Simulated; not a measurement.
FeSe2 (space group Pnnm, No. 58): the input geometry of an electronic-structure calculation (not necessarily at equilibrium).

```
CELL_PARAMETERS angstrom
4.78930 0.00000 0.00000
0.00000 5.77750 0.00000
0.00000 0.00000 3.57950
ATOMIC_POSITIONS crystal
Fe 0.00000 0.00000 0.00000
Fe 0.50000 0.50000 0.50000
Se 0.21350 0.36910 0.00000
Se 0.78650 0.63090 0.00000
Se 0.71350 0.13090 0.50000
Se 0.28650 0.86910 0.50000
```

Bonds are taken as Fe–Se below 2.7 Å and Se–Se below 2.8 Å; no other contact counts. Simplification: prune 0- and 1-connected atoms, fold 2-connected ones into links.

What net does this leave?

The result is a binodal (4,6)-connected, three-periodic net: Se is a 4-connected node; Fe is a 6-connected node, in the ratio 2:1. It is a single net, without interpenetration.

| node | links | point symbol | coordination sequence |
| --- | --- | --- | --- |
| Se | 4 | 4·5⁵ | 4 17 34 64 93 153 |
| Fe | 6 | 4²·5⁸·6²·8³ | 6 16 40 60 106 134 |

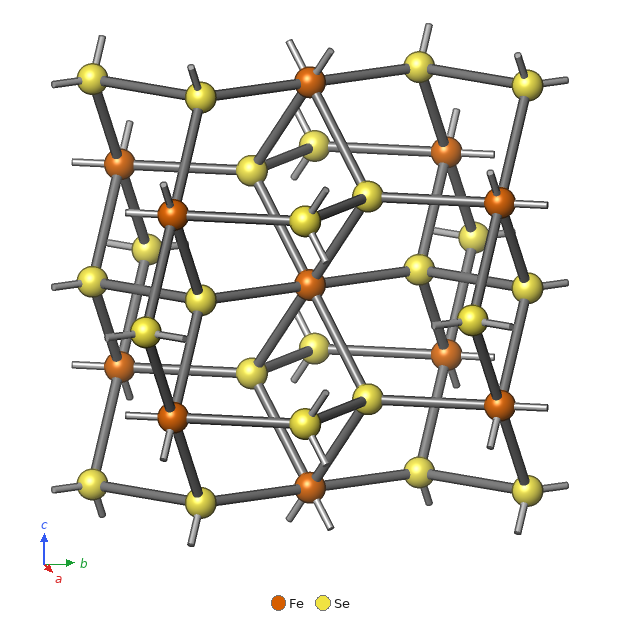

Nodes are coloured by topological kind. Short stubs are edges that leave the cut-out.

The calculation behind this (6 atoms in its input) took 13 s (wall time) on 2 threads (processor not recorded). The program was a development build.
